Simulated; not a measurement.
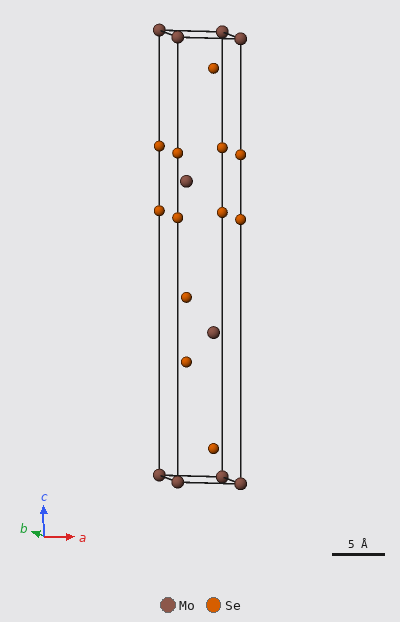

The input geometry (ball-and-stick view of the cell 3 times as large as that of the calculation, set on its symmetry axes, seen slightly off an axis).

## Single-point calculation of MoSe₂

MoSe₂ (3 atoms in the cell), computed with DFT, PBE, plane waves, PAW.

The structure was made by swapping elements on the sites of another compound; it need not be a known phase. The run did not end well.

**Input file**
```yaml
crystal:
  lattice:
    - [3.13604952, 1.81059904, 14.46099792]
    - [-3.13604952, 1.81059904, 14.46099792]
    - [0.0, -3.62119807, 14.46099792]
  atoms:
    - { symbol: Mo, position: [0.9997772342, 0.9997772342, 0.9997772342] }
    - { symbol: Se, position: [0.4058073863, 0.4058073863, 0.4058073863] }
    - { symbol: Se, position: [0.2604163795, 0.2604163795, 0.2604163795] }
basis:
  ecutwfc: 420
kpoints:
  mp_grid: { grid: [12, 12, 12] }
hamiltonian:
  xc: pbe
scf:
  occupations: { method: gaussian, width: 0.02 }
  max_iter: 60
output:
  forces: true
  eigenvalues: true
  stress: true
```

Launch command:
```bash
dft run input.yaml --threads 1 --pin off --max-ram 2560MiB --backend cpu --events-out ev --progress --plain --runs-dir out
```

**The program's output**
```
basis.fft_grid_basis auto: the FFT boxes are laid along the combinations [[1, 0, -1], [0, 1, -1], [0, 0, 1]] of the cell's own vectors, 6.272, 6.272 and 14.907 Å long. The dense box has 45×45×100 points. Along the cell's own vectors, as sized, it would have 100×100×100, 4.94 times as many. Of the 6 symmetry operations that the crystal satisfies within crystal.symmetry.tolerance (time reversal apart; of a slab, those that keep its plane) the dense box along the cell's own vectors carries 6, and the one as laid loses 4 of those. basis.fft_grid_basis: typed keeps the cell's own vectors: state it where this run's energies or levels are differenced outside the engine with another run's, or held beside a run that keeps those vectors.
Engine: dft, x86_64-unknown-linux-gnu
Pseudopotentials: kind: paw
Pseudopotential: Mo, paw, valence charge 14, recommended cutoff 420 eV (normal), Mo.paw
Pseudopotential: Se, paw, valence charge 16, recommended cutoff 420 eV (normal), Se.paw
Functional definition: PBE
  parameter kappa = 0.804
  parameter beta = 0.06672455060314922
  exchange = pbe_x(kappa = kappa, mu = beta*pi^2/3)
  correlation = pbe_c(beta = beta)
Crystal: 3 atoms, lattice volume = 492.668 Å³
Basis set: ecut = 420 eV, 9655 PW (Γ), FFT grids on a1−a3, a2−a3, a3, exchange–correlation on 90×90×200 points (8 copies of the dense FFT grid, shifted against one another)
Bands: 28, of which v1, the nominal top of the filled ones, is band 23 counted from 1 (22 counted from 0)
Symmetry: 6 space group operations
Space group: R3m (ITA 160), of the structure as read, at distance tolerance 7.9e-5 Å
k-points: 189 of 1728 (time reversal used)
Non-local potential: Mo, projectors of the file, l = 0: 3, l = 1: 2, l = 2: 2, l = 3: 1
Non-local potential: Se, projectors of the file, l = 0: 2, l = 1: 2, l = 2: 3, l = 3: 1
PAW form: soft (Blöchl's): semilocal exchange-correlation on the pseudo side does not see the compensation charge
PAW one-centre angular grid: Mo, 590 points (default); XC on 64 Gauss nodes
PAW one-centre angular grid: Se, 590 points (default); XC on 64 Gauss nodes
Initial density: superposition of atomic densities (neutral atoms: chi_scale 0, normalization atom), corrected by the library's trained network
Initial wavefunctions: pseudopotential atomic-orbital guess
Functional: x = pbe(κ = 0.804, μ = 0.2195149727645171), c = pbe(β = 0.06672455060314922)
SCF iter   1: F=—  HF=-15879.317933 eV  |F-HF|=—  |Δ(HF+E_count)|=         —  Δρ=1.55e-2  dr2=6.36e0  ethr=1.77e-3  ⟨swp⟩=5.4  Hψ=20694  notcnv=0
preconditioner: auto → LDOS  [metal: Δε(μ)=0.015 eV  Ē_g=2.738 eV  σ=0.020 eV  W_gap=0.41  n_scr=44 (ndim 8)  ℏωp=7.1 eV  f_vac=0.590  D(μ)=23.76/eV (n_scr^D=186)  β→1.0]
SCF iter   2: F=—  HF=-15880.552503 eV  |F-HF|=—  |Δ(HF+E_count)|=    1.23e0  Δρ=5.27e-2  dr2=4.39e1  ethr=1.77e-3  ⟨swp⟩=2.0  Hψ=9998  notcnv=0  defer=19  recentre
preconditioner: auto → Resta (q_TF=auto, 1.838 Å⁻¹)  ε∞=69.1  [insulator: Δε(μ)=0.096 eV  Ē_g=0.758 eV  σ=0.020 eV  W_gap=1.00  n_scr=44 (ndim 8)  ℏωp=6.3 eV  f_vac=0.582  D(μ)=0.05/eV (n_scr^D=0)  ε∞_Penn≈69.1  vacuum switching on, ρ_ref=4.2e-5 e/Å³  β→0.5]
SCF iter   3: F=—  HF=-15879.352655 eV  |F-HF|=—  |Δ(HF+E_count)|=    1.20e0  Δρ=2.33e-2  dr2=1.21e1  ethr=1.77e-3  ⟨swp⟩=2.0  Hψ=8467  notcnv=0  defer=19
SCF iter   4: F=—  HF=-15879.268720 eV  |F-HF|=—  |Δ(HF+E_count)|=   8.39e-2  Δρ=1.53e-2  dr2=5.30e0  ethr=1.77e-3  ⟨swp⟩=1.1  Hψ=6500  notcnv=0  defer=19
SCF iter   5: F=—  HF=-15879.247361 eV  |F-HF|=—  |Δ(HF+E_count)|=   2.14e-2  Δρ=1.10e-2  dr2=3.05e0  ethr=1.77e-3  ⟨swp⟩=1.0  Hψ=5596  notcnv=0  defer=19
SCF iter   6: F=—  HF=-15879.224745 eV  |F-HF|=—  |Δ(HF+E_count)|=   2.26e-2  Δρ=9.41e-3  dr2=8.87e-1  ethr=1.77e-3  ⟨swp⟩=1.2  Hψ=5292  notcnv=0  defer=19
SCF iter   7: F=—  HF=-15879.215349 eV  |F-HF|=—  |Δ(HF+E_count)|=   9.40e-3  Δρ=2.86e-3  dr2=1.66e-1  ethr=1.77e-3  ⟨swp⟩=1.0  Hψ=5254  notcnv=0  defer=19
SCF iter   8: F=—  HF=-15879.220643 eV  |F-HF|=—  |Δ(HF+E_count)|=   5.29e-3  Δρ=4.39e-3  dr2=3.89e-1  ethr=3.60e-4  ⟨swp⟩=1.0  Hψ=5254  notcnv=0  defer=19  recentre
SCF iter   9: F=—  HF=-15879.223843 eV  |F-HF|=—  |Δ(HF+E_count)|=   3.20e-3  Δρ=8.83e-4  dr2=8.63e-3  ethr=3.60e-4  ⟨swp⟩=1.0  Hψ=5254  notcnv=0  defer=19
SCF iter  10: F=—  HF=-15879.228025 eV  |F-HF|=—  |Δ(HF+E_count)|=   4.18e-3  Δρ=1.35e-3  dr2=2.58e-2  ethr=1.88e-5  ⟨swp⟩=2.0  Hψ=6043  notcnv=0  defer=38
SCF iter  11: F=—  HF=-15879.227769 eV  |F-HF|=—  |Δ(HF+E_count)|=   2.57e-4  Δρ=4.66e-4  dr2=3.79e-3  ethr=1.88e-5  ⟨swp⟩=1.8  Hψ=5405  notcnv=0  defer=38
SCF iter  12: F=—  HF=-15879.227700 eV  |F-HF|=—  |Δ(HF+E_count)|=   6.83e-5  Δρ=4.28e-4  dr2=4.00e-3  ethr=8.23e-6  ⟨swp⟩=1.0  Hψ=5254  notcnv=0  defer=38
SCF iter  13: F=—  HF=-15879.228654 eV  |F-HF|=—  |Δ(HF+E_count)|=   9.54e-4  Δρ=1.22e-3  dr2=3.37e-2  ethr=8.23e-6  ⟨swp⟩=1.0  Hψ=5254  notcnv=0  defer=38  recentre
SCF iter  14: F=—  HF=-15879.228680 eV  |F-HF|=—  |Δ(HF+E_count)|=   2.64e-5  Δρ=1.85e-4  dr2=1.02e-3  ethr=8.23e-6  ⟨swp⟩=1.0  Hψ=5254  notcnv=0  defer=38
SCF iter  15: F=—  HF=-15879.229305 eV  |F-HF|=—  |Δ(HF+E_count)|=   6.25e-4  Δρ=3.62e-4  dr2=3.62e-3  ethr=2.22e-6  ⟨swp⟩=1.6  Hψ=5374  notcnv=0  defer=38  recentre
SCF iter  16: F=—  HF=-15879.230621 eV  |F-HF|=—  |Δ(HF+E_count)|=   1.32e-3  Δρ=1.41e-4  dr2=2.59e-4  ethr=2.22e-6  ⟨swp⟩=2.0  Hψ=6290  notcnv=0  defer=38
SCF iter  17: F=—  HF=-15879.231615 eV  |F-HF|=—  |Δ(HF+E_count)|=   9.95e-4  Δρ=1.98e-4  dr2=3.13e-4  ethr=5.64e-7  ⟨swp⟩=2.0  Hψ=5771  notcnv=0  defer=38
SCF iter  18: F=—  HF=-15879.234052 eV  |F-HF|=—  |Δ(HF+E_count)|=   2.44e-3  Δρ=1.75e-4  dr2=4.69e-4  ethr=5.64e-7  ⟨swp⟩=2.0  Hψ=6378  notcnv=0  defer=38
SCF iter  19: F=—  HF=-15879.234330 eV  |F-HF|=—  |Δ(HF+E_count)|=   2.78e-4  Δρ=1.16e-4  dr2=3.15e-4  ethr=5.64e-7  ⟨swp⟩=1.0  Hψ=5254  notcnv=0  defer=38
SCF iter  20: F=—  HF=-15879.234758 eV  |F-HF|=—  |Δ(HF+E_count)|=   4.28e-4  Δρ=1.37e-4  dr2=1.08e-4  ethr=5.64e-7  ⟨swp⟩=1.0  Hψ=5254  notcnv=0  defer=38
```

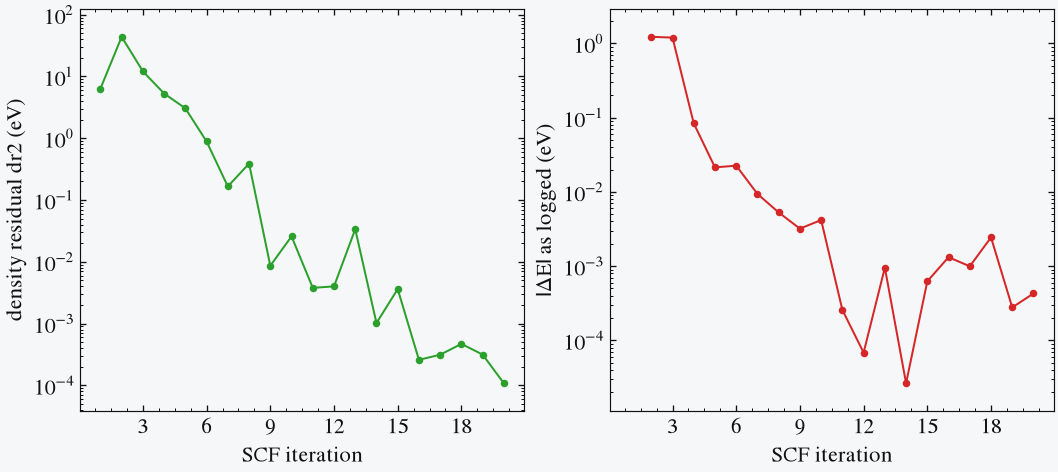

Convergence of the self-consistent field: density residual dr2 and size of the energy change against the SCF iteration. The run ended after 20 iterations.

**Outcome**

```csv
quantity,value
outcome,stopped at the time limit
space group (tolerance 0.01 Å),R3m (160)
hardware,"1 thread of Intel Xeon (Granite Rapids), 32 GiB of memory available, shared host"
wall time,2.7 min
peak memory,2 GiB
```

**What went wrong**

A setting was made wrong on purpose: a lattice typed in bohr (`crystal.lattice`). Numbers in bohr are read as ångström, so the cell is 1.89 times too large and the atoms hardly bond. The run was cut off by its time limit, so the output is incomplete.
